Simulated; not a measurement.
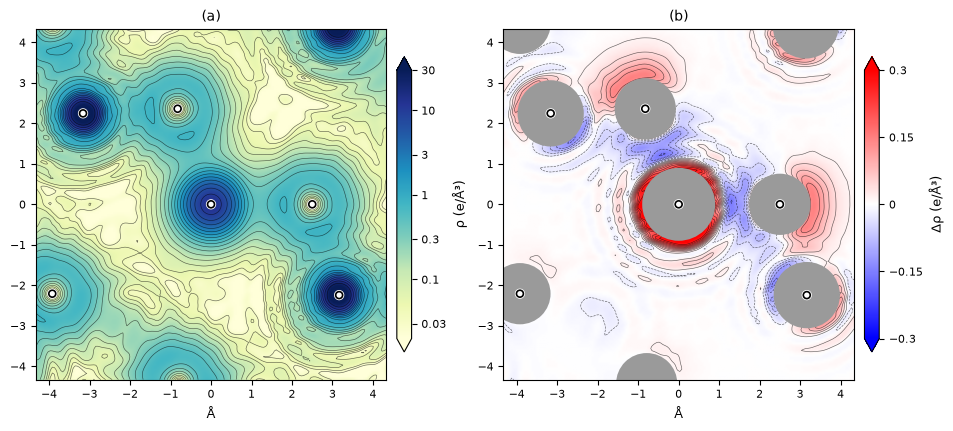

A point defect in GaP, in a 48-site supercell (relaxed): (a) valence pseudo-density and (b) its difference from the perfect crystal, on a plane through the defect site (centre) and two of its neighbours; periodic copies of the defect may show near the edges. Circles mark nuclei; grey discs cover the cores in (b).

Host space group P6_3mc; k mesh 2×2×2, Gaussian smearing of 0.05 eV; spin-polarised. The host cell comes from a database of computed structures, not from a measurement. Periodic copies of the defect are only 9.2 Å apart, so its states may overlap. The defect started at one place with small seeded moments; other sites and spin states weren't tried.

These are results of DFT PBE, scalar-relativistic, plane waves, PAW, not measurements.

### Which defect is it: In on a gallium site, interstitial Li or interstitial H?

In on a gallium site: the site holds an atom whose density differs from that of its host twins. Counted by group, the number of valence electrons is unchanged (the map also holds the semicore shells that the PAW files keep).

Run times: 2.7 min (neutral defect) and 11 s (perfect supercell), on 8 threads of Arm Neoverse V2 (shared host).
